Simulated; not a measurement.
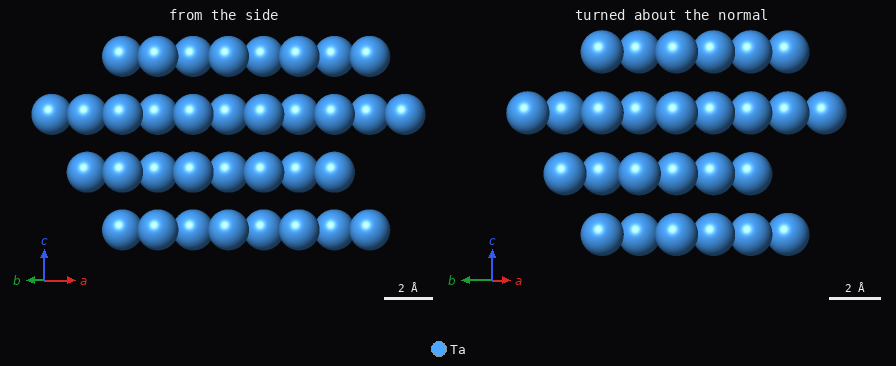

A spheres-only picture of a periodic slab, seen from the side and turned about the normal. The surface normal points up in side views; the vacuum is left out. 2×1 cells are drawn in the plane, with atoms at the edges repeated.

The cell holds 16 Ta. The slab was cut from bulk Ta (Fm-3m).

What is the slab's thickness, atom centre to atom centre?

About 7 Å from the lowest to the highest atom.

Go down through the slab and list the planes.

Four planes: Ta / Ta / Ta / Ta.

What is the orientation of the surface?

(1 1 1).

Electronic-structure method: DFT PBE+D3(BJ), scalar-relativistic, plane waves, PAW. Parameters: a kinetic-energy cutoff of 420 eV, k-point mesh 6×6×1, Gaussian smearing of 0.1 eV, no spin polarisation.

Estimate the work function for the two faces.

4.67 eV on both faces.

The structure was taken from a structure based on an entry of the Crystallography Open Database, from which, or from its relaxed cell, a slab was cut. The atoms were relaxed in a fixed cell with the program, DFT PBE+D3(BJ), scalar-relativistic, plane waves, PAW, but for eight held in place.

Timing: the PBE+D3(BJ) relaxation behind this (16 atoms in its input) took 2.3 min (wall time) on 2 threads of Arm Neoverse V2, with a peak memory of 1.4 GiB. Command: `dft run input.yaml --threads 2 --pin off --max-ram 5120MiB --backend cpu --events-out ev --progress --plain --runs-dir out`. The host was shared, and the program was a development build.
